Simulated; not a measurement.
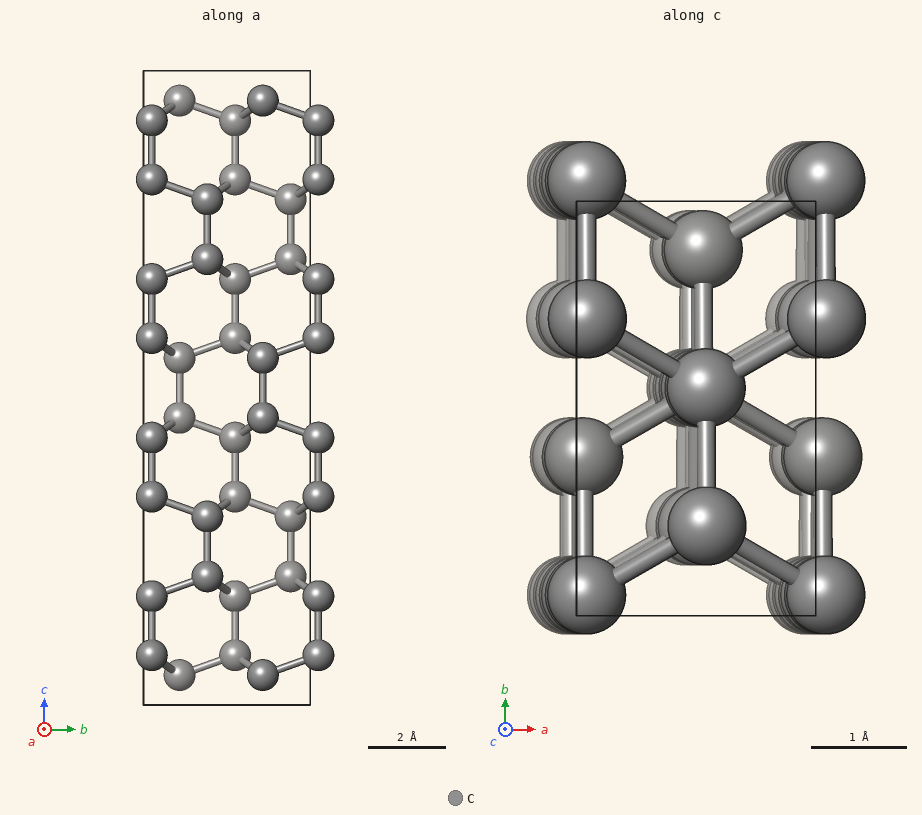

The figure gives a ball-and-stick picture of the atoms, viewed along the a axis and along the c axis. The wireframe shows the conventional unit cell.

C, space group C2 (No. 5), a = 2.52 Å, b = 4.36 Å, c = 16.61 Å, α = 90.00°, β = 90.87°, γ = 90.00°.

Results below were computed with an electronic-structure code, DFT PBE, scalar-relativistic, plane waves, PAW; the settings were an energy cutoff of 420 eV, k-points about 0.29 Å⁻¹ apart, Gaussian smearing of 0.05 eV, no spin polarisation.

Is it conducting or gapped at this level?

Answer. An insulator at this level, with a gap of 4.46 eV on the k-mesh (the true edges may lie between mesh points, so the gap can be somewhat smaller).

Which way would the volume go on relaxing?

Answer. The computed pressure is 0.0 GPa, close to zero. The stress isn't hydrostatic: its largest component is 6.7 GPa in size.

Origin of the cell: an entry, possibly a prediction, of the Crystallography Open Database. The cell was then strained or its atoms displaced on purpose. The program was used for an electronic-structure calculation on it.

At this level of theory the run's own cell isn't at rest (forces up to 1.7 eV/Å), so its distances can differ from those at equilibrium, the more so the softer the solid.

Timing: the PBE single point behind this (16 atoms in its input) needed 9 s of wall time on 2 threads of Intel Xeon Platinum 8488C (Sapphire Rapids), with a peak memory of 0.49 GiB. Command: `dft run input.yaml --threads 2 --pin off --max-ram 5120MiB --backend cpu --events-out ev --progress --plain --runs-dir out`. The host was shared with other jobs. The program was a development build.
